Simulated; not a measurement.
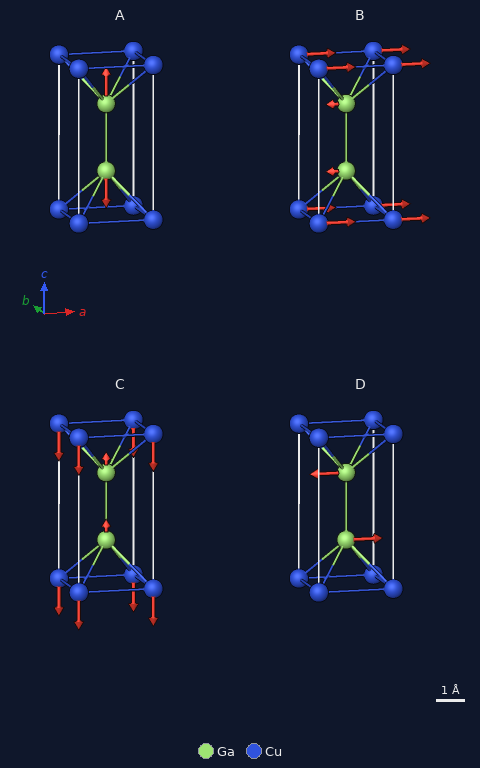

Four optical modes of a crystal of Ga$_{2}$Cu at 1.02 times its rest volume at the zone centre, in no order (one member of each degenerate set). The red arrows give the relative displacements of the atoms. Style: ball-and-stick. Shown: the cell of the calculation, slightly off an axis.

The calculation used DFT PBEsol, scalar-relativistic, plane waves, PAW. Set-up: plane-wave cutoff 420 eV; k-point mesh 16 × 16 × 8; occupations fermi dirac; smearing width 0.15 eV; no spin polarisation.

The frequencies depend somewhat on the k-mesh and the smearing.

### Order them from the lowest to the highest frequency (imaginary ones first).

D (70 cm⁻¹), B (143 cm⁻¹), C (184 cm⁻¹), A (230 cm⁻¹). D, E_g: The Cu atoms stay at rest; all motion is along a; atoms of one kind move against one another, with no net shift of their sublattice. B, E_u: The Cu sublattice moves against the Ga sublattice, along a; the kinetic energy is shared as Cu 69 %, Ga 31 %. C, A₂u: The Cu sublattice moves against the Ga sublattice, along c; the kinetic energy is shared as Cu 69 %, Ga 31 %. A, A₁g: The Cu atoms stay at rest; all motion is along c; atoms of one kind move against one another, with no net shift of their sublattice. The crystal is metallic in this run.

Time and hardware: the PBEsol phonon run behind this needed 3.3 min of wall time on one thread of Arm Neoverse V2, with a peak memory of 1.9 GiB. Command: `dft run input.yaml --threads 1 --pin off --max-ram 3072MiB --backend cpu --events-out ev --progress --plain --runs-dir out`. The host was shared with other jobs. The program was a development build.
